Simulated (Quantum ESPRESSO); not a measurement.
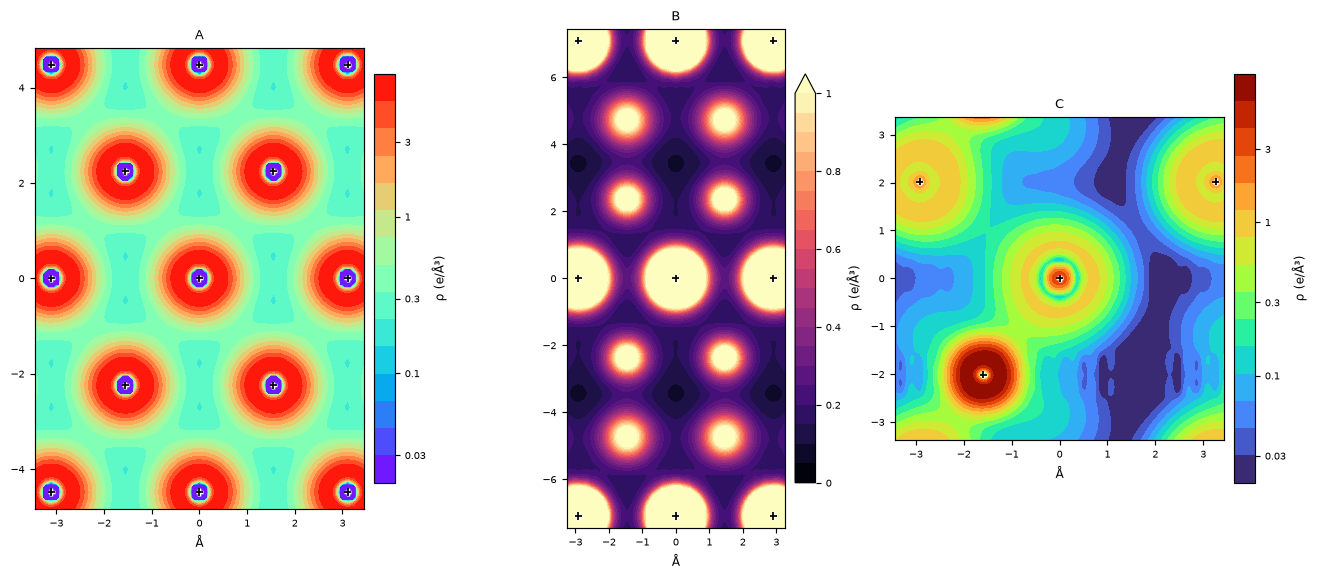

The valence electron density of 3 systems, each on a plane through atoms (crosses mark nuclei in the plane).

The calculation used Quantum ESPRESSO 7.5, Kohn-Sham DFT of a periodic cell, PBEsol, GBRV 1.5 PBEsol.

System 1: AgAu, the (100) plane of the conventional cell. Space group R-3m; a cell that goes back to a database of computed crystals (as listed there, or changed since), not necessarily the ambient phase; computed pressure about −5 GPa in this cell.

```xyz
6
Lattice="2.9152 0.0000 0.0000 -1.4576 2.5246 0.0000 0.0000 0.0000 14.1919" Properties=species:S:1:pos:R:3 pbc="T T T"
Au    0.0000    1.6831    2.3654
Au    0.0000    0.0000    7.0960
Au    1.4576    0.8415   11.8266
Ag    0.0000    0.0000    0.0000
Ag    1.4576    0.8415    4.7306
Ag    0.0000    1.6831    9.4613
```

System 2: TiSeS, the (110) plane of the conventional cell. Space group P3m1; a cell that goes back to a database of computed crystals (as listed there, or changed since), not necessarily the ambient phase; computed pressure about −3 GPa in this cell.

System 3: Pt, the (110) plane of the conventional cell. Space group I4/mmm; a cell that goes back to a database of computed crystals (as listed there, or changed since), not necessarily the ambient phase; computed pressure about −8 GPa in this cell.

```cif
data_structure
_symmetry_space_group_name_H-M 'P 1'
_symmetry_Int_Tables_number 1
_cell_length_a 3.1684
_cell_length_b 3.1684
_cell_length_c 3.1051
_cell_angle_alpha 90.000
_cell_angle_beta 90.000
_cell_angle_gamma 90.000
_cell_volume 31.17
loop_
_atom_site_label
_atom_site_type_symbol
_atom_site_fract_x
_atom_site_fract_y
_atom_site_fract_z
_atom_site_occupancy
Pt1 Pt 0.00000 0.00000 0.00000 1
Pt2 Pt 0.50000 0.50000 0.50000 1
```

Q: Which map belongs to which system?

A: Panel A is system 3, Pt: the plane holds Pt. Pt–Pt (2.73 Å): the density is about 0.4 e/Å³ at the midpoint. Panel B is system 1, AgAu: the plane holds Au and Ag. Au–Au (2.92 Å): ρ at the midpoint is about 0.27 e/Å³. Panel C is system 2, TiSeS: the plane holds Se, Ti and S. Ti–Se (2.57 Å): ρ at the midpoint is about 0.41 e/Å³.

Wall times: PBEsol single point (2 runs), 9.3 to 44 s each; PBEsol band structure (2 atoms), 2.4 min. They ran on 2 MPI ranks of Arm Neoverse V2 or Intel Xeon Platinum 8259CL (Skylake/Cascade Lake). The times give a sense of scale, and aren't a controlled comparison. The hosts were shared with other jobs.
